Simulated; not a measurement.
System: CdS, space group Fm-3m (No. 225).

Starting cell:
```xyz
2
Lattice="0.0000 2.7475 2.7475 2.7475 0.0000 2.7475 2.7475 2.7475 0.0000" Properties=species:S:1:pos:R:3 pbc="T T T"
Cd    0.0000    0.0000    0.0000
S     2.7475    2.7475    2.7475
```

Method: third-order Birch-Murnaghan fit to density functional energies at scaled volumes of the given relaxed cell, shape and atoms relaxed at each volume (as far as symmetry leaves them free); energies count from the fitted minimum; plane waves with PAW datasets, Γ-centred k mesh. Level: PBE, no spin polarisation.

| setting | value |
| --- | --- |
| wave cutoff | 420 eV |
| k mesh | 12×12×12 |
| occupations | Gaussian |
| smearing width | 0.01 eV |

Describe the result: the energy above the minimum and pressure against volume. The volume takes the values 19.496, 20.118, 20.740, 21.362, 21.985 Å³/atom.

A third-order Birch–Murnaghan fit gives V0 = 20.74 Å³/atom, B0 = 72 GPa and B′ = 4.7. The energy above the minimum is 18.9 meV/atom at volume 19.496 Å³/atom and 15.0 meV/atom at 21.985 Å³/atom; the lowest computed point is at volume 20.740 Å³/atom (0.0 meV/atom). The pressure falls from 5.16 GPa at volume 19.496 Å³/atom to −3.66 GPa at 21.985 Å³/atom, and changes sign near 20.74 Å³/atom.

```json
{"volume (Å³/atom)": "19.496", "energy above the minimum (meV/atom)": "18.9", "pressure (GPa)": "5.16"}
{"volume (Å³/atom)": "20.118", "energy above the minimum (meV/atom)": "4.4", "pressure (GPa)": "2.36"}
{"volume (Å³/atom)": "20.740", "energy above the minimum (meV/atom)": "0.0", "pressure (GPa)": "0.00"}
{"volume (Å³/atom)": "21.362", "energy above the minimum (meV/atom)": "4.0", "pressure (GPa)": "-1.99"}
{"volume (Å³/atom)": "21.985", "energy above the minimum (meV/atom)": "15.0", "pressure (GPa)": "-3.66"}
```

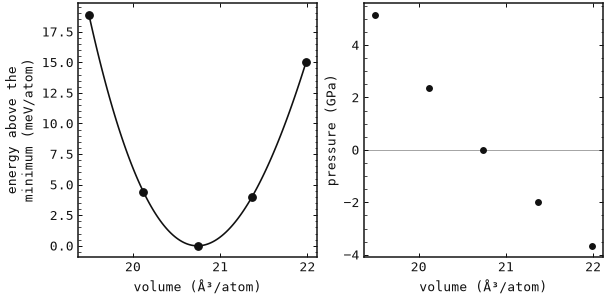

Caveats: a crossing between the sampled k points may be missed.

Wall times with 2 atoms in the input, where recorded: PBE single point (4 runs), 2 to 2.8 s each; PBE cell relaxation, 8.6 s. They ran on one thread of Arm Neoverse V2. Launch command: `dft run input.yaml --threads 1 --pin off --max-ram 2560MiB --backend cpu --events-out ev --progress --plain --runs-dir out`. The times give a sense of scale, and aren't a controlled comparison. The hosts were shared, so the times are rough. The program was a development build.
